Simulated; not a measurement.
System: HfS₂ (a slab or sheet, periodic in two directions).

Structure:
```
CELL_PARAMETERS angstrom
3.61830 0.00000 0.00000
-1.80920 3.13360 0.00000
0.00000 0.00000 31.82440
ATOMIC_POSITIONS crystal
S 0.66667 0.33333 0.45427
Hf 0.00000 0.00000 0.50000
S 0.33333 0.66667 0.54573
```

One of the inputs:
```
crystal:
  lattice:
    - [3.6906975865, 0.0, 0.0]
    - [-1.8453487933, 3.1962378676, 0.0]
    - [0.0, 0.0, 31.8244159702]
  atoms:
    - { symbol: S, position: [0.6666666667, 0.3333333333, 0.4542712592] }
    - { symbol: Hf, position: [0.0, 0.0, 0.5] }
    - { symbol: S, position: [0.3333333333, 0.6666666667, 0.5457287408] }
  periodic: [true, true, false]
basis:
  ecutwfc: 420
kpoints:
  mp_grid: { grid: [9, 9, 1] }
  band_path:
    path:
      - [0, 0, 0]
      - [0.5, 0, 0]
      - [0.3333333333333, 0.3333333333333, 0]
      - [0, 0, 0]
    npoints: 8
hamiltonian:
  xc: pbe
  dispersion: d3bj
scf:
  occupations: { method: gaussian, width: 0.02 }
output:
  forces: true
  stress: true
  eigenvalues: true
  write_density: true
  write_potential: true
  elf: true
  volumetric_format: npy
relax:
  adjacent_minimum: "off"
  f_tol: 0.01
  max_steps: 40
```

Run as:
```bash
dft run input.yaml --threads 1 --pin off --max-ram 3072MiB --backend cpu --events-out ev --progress --plain --runs-dir out
```

Method: a free-standing sheet under strain in its plane, atoms relaxed at each strain, energy counts from the given unstrained cell, the sheet is isolated along c, plane waves with PAW datasets, Γ-centred k mesh. Level: PBE with D3(BJ), no spin polarisation.

- wave cutoff: 420 eV
- k mesh: 9×9×1
- occupations: Gaussian
- smearing width: 0.02 eV
- boundary: isolated
- strain kind: biaxial

What does the calculation give for the energy change against strain? The strain takes the values −4, −2, 0, 2, 4, 7 %.

The energy rises on both sides of the starting structure, which is therefore the lowest of these points. The energy change is 120 meV/cell at strain −4 % and 292 meV/cell at 7 %; the lowest computed point is at strain 0 % (0 meV/cell), and no other minimum shows among the points.

```
strain (%)  energy change (meV/cell)
        -4                       120
        -2                        29
         0                         0
         2                        27
         4                       102
         7                       292
```

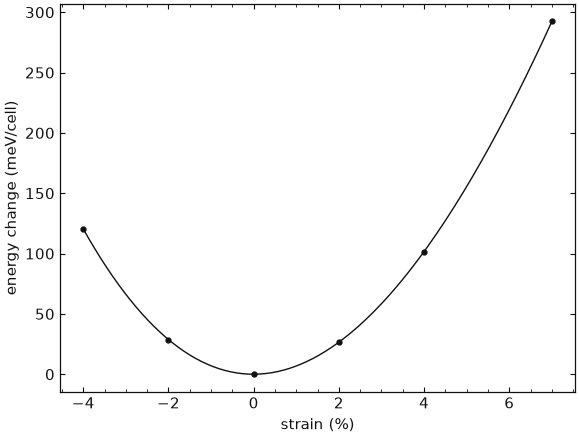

Limits of the calculation: a crossing between the sampled k points may be missed; odd k mesh can miss points on the zone edge; xc potential rough in thin density.

Wall times with 3 atoms in the input: PBE+D3(BJ) relaxation (5 runs), 24 to 32 s each on one thread (processor not recorded); PBE+D3(BJ) cell relaxation, 2.6 min on one thread of Intel Xeon at 2.5 GHz (Skylake/Cascade Lake). Each time covers all that its run computed. Some hosts were shared with other jobs. The program was a development build.
